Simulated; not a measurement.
**HW4S8F (slab): density, localisation and related maps**

```
CELL_PARAMETERS angstrom
6.31441 0.00000 0.00000
-3.15720 5.46844 0.00000
0.00000 0.00000 22.07537
ATOMIC_POSITIONS crystal
S 0.66667 0.33333 0.36239
S 0.66667 0.83333 0.36239
S 0.16667 0.33333 0.36239
S 0.16667 0.83333 0.36239
W 0.33335 0.16670 0.43381
W 0.33335 0.66665 0.43381
W 0.83333 0.16667 0.43385
W 0.83330 0.66665 0.43381
S 0.66664 0.33336 0.50529
S 0.66664 0.83329 0.50529
S 0.16671 0.33336 0.50529
S 0.16667 0.83333 0.50512
F 0.16667 0.83333 0.65359
H 0.16667 0.83333 0.69578
```

Computed with DFT PBE+D3(BJ), scalar-relativistic, plane waves, PAW.

Core electrons are frozen (PAW), and the valence fields are smoothed inside the atomic spheres.

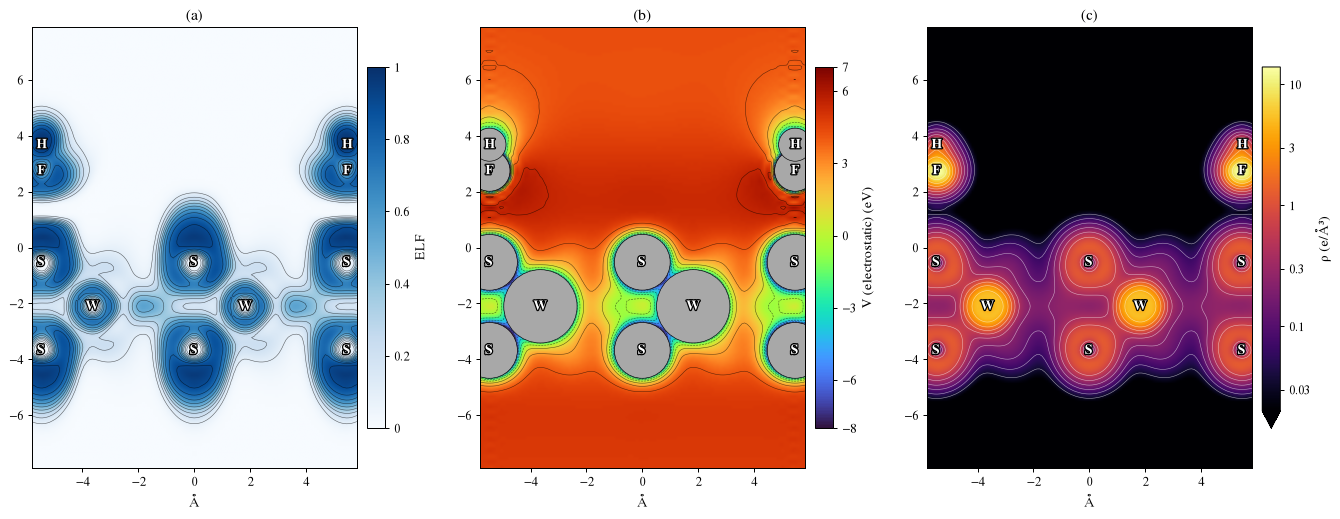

Figure 1. (a) ELF; (b) electrostatic potential energy of an electron; (c) valence charge density (pseudo) on the (110) plane of the calculation cell, a cut from vacuum to vacuum. Grey discs cover the atomic cores in the potential map.

### What do the fields say about this system?

- The section cuts through S, W, F and H sites.
- F–H (0.93 Å): ρ at the midpoint is about 4.6 e/Å³; the ELF climbs to about 0.95 towards the hydrogen, as it does in any bond to H (a covalent bond by its length).
- W–S (2.41 Å): ρ is about 0.63 e/Å³ halfway; the ELF peaks at about 0.85 in the valence shell of S, 0.8 Å from its nucleus, and is about 0.50 at the midpoint.
- The density dies away to nearly zero in the vacuum.
- The ELF also peaks beside F, away from the bonds: lone-pair regions.
- The features right at W lie inside the PAW spheres, where the map follows smoothed inner orbitals and isn't to be read closely.

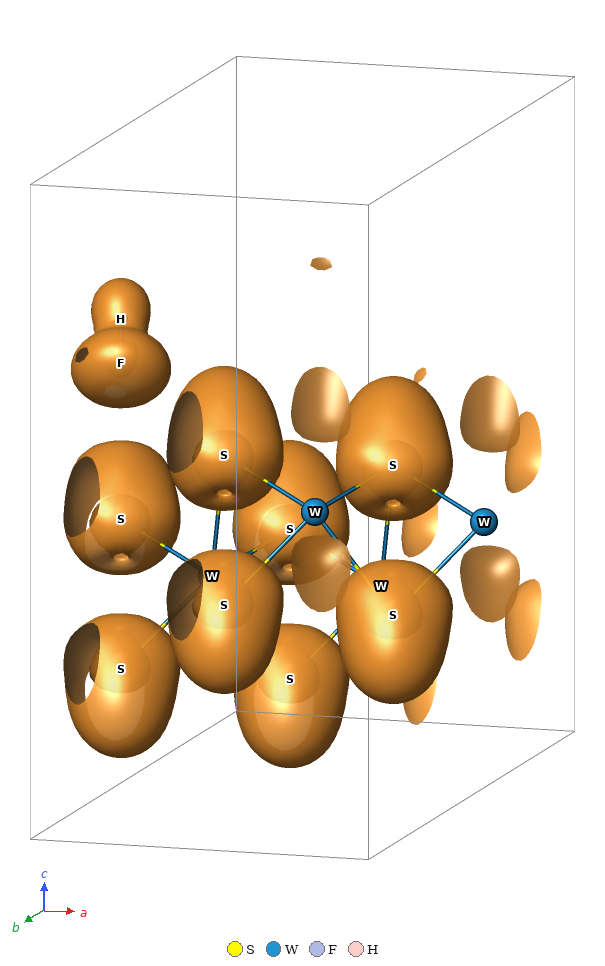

Figure 2. Isosurface of the ELF at 0.7 (orange), seen at an oblique angle. Only the valence region is drawn (cores and ρ < 0.01 e/Å³ removed). Sticks mark near contacts.

### What do the ELF domains correspond to?

The surface consists of eight regions wrapped around S (the valence shell of each) and one joined region spread over several atoms (F, H), in which their bonds and any lone pairs are merged, counted in one cell of 14 atoms. Counts are for one cell; the picture repeats the cell along the surface.

### Does the calculation give a band gap?

It is gapped, with a Kohn–Sham gap of 1.9 eV on the k-point mesh, an upper bound to the gap of this method.

Cost: the PBE+D3(BJ) relaxation behind this (14 atoms in its input) took 50 s of wall time on 2 threads of Intel Xeon Platinum 8488C (Sapphire Rapids), with a peak memory of 1.1 GiB. Command: `dft run input.yaml --threads 2 --pin off --max-ram 6144MiB --backend cpu --events-out ev --progress --plain --runs-dir out`. The host was shared with other jobs. The program was a development build.
